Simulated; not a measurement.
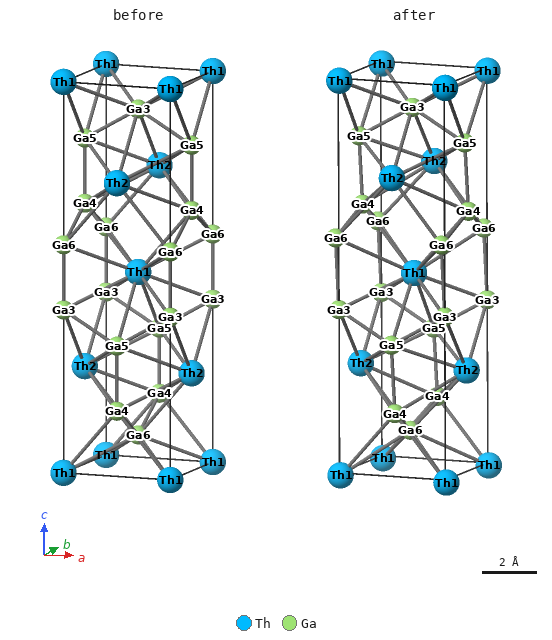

Left: a crystal of ThGa$_{2}$ (built on the ThGa2-type type). Right: the same structure after one change, at the same scale. Style: ball-and-stick. Shown: the conventional cell (2 times the calculation's cell), slightly off an axis. Lengths and directions refer to the drawn axes.

Level of theory: DFT PBE, scalar-relativistic, plane waves, PAW. Settings: plane-wave cutoff 420 eV; k-point mesh 10 × 10 × 10; occupations gaussian; smearing width 0.05 eV; no spin polarisation.

Which change leads from the left to the right?

Answer. The cell is strained by +1.6 % along [0 2 −1], −0.1 % roughly along [2 −3 −1], −0.8 % roughly along [3 1 0] (volume +0.6 %) and atoms are displaced by up to 0.22 Å (root mean square over those that move 0.13 Å) relative to the cell: Ga6 0.22 Å along [−2 −1 1], Th1 0.11 Å along [2 −1 −1]. No relaxation follows.

How do the computed properties respond?

Answer. Some distances before and after: Ga–Ga 2.461 → 2.301 to 2.726 Å, Ga–Th 3.259 → 3.117 to 3.497 Å. The space group (tolerance 0.01 Å) goes from I4_1/amd (No. 141) to P1 (No. 1). Energy change: +64.8 meV per atom. The pressure goes from 0.1 to 0.7 GPa. The principal stresses (compression positive) are 3.2 GPa roughly along b, 0.6 GPa along a, −1.6 GPa along [0 1 −2]. The largest force is 1.9 eV/Å, on Ga6, along [0 2 −1]. The forces mostly point back along the displacements (cosine −0.76). Both are metals.

Wall time of the runs with 6 atoms in the input: PBE fixed-volume relaxation, 36 s; PBE single point, 94 s. They ran on 4 threads of Arm Neoverse V1. Launch command: `dft run input.yaml --threads 4 --pin off --max-ram 8192MiB --backend cpu --events-out ev --progress --plain --runs-dir out`. The times give a sense of scale, and aren't a controlled comparison. The hosts were shared, so the times are rough. The program was a development build.
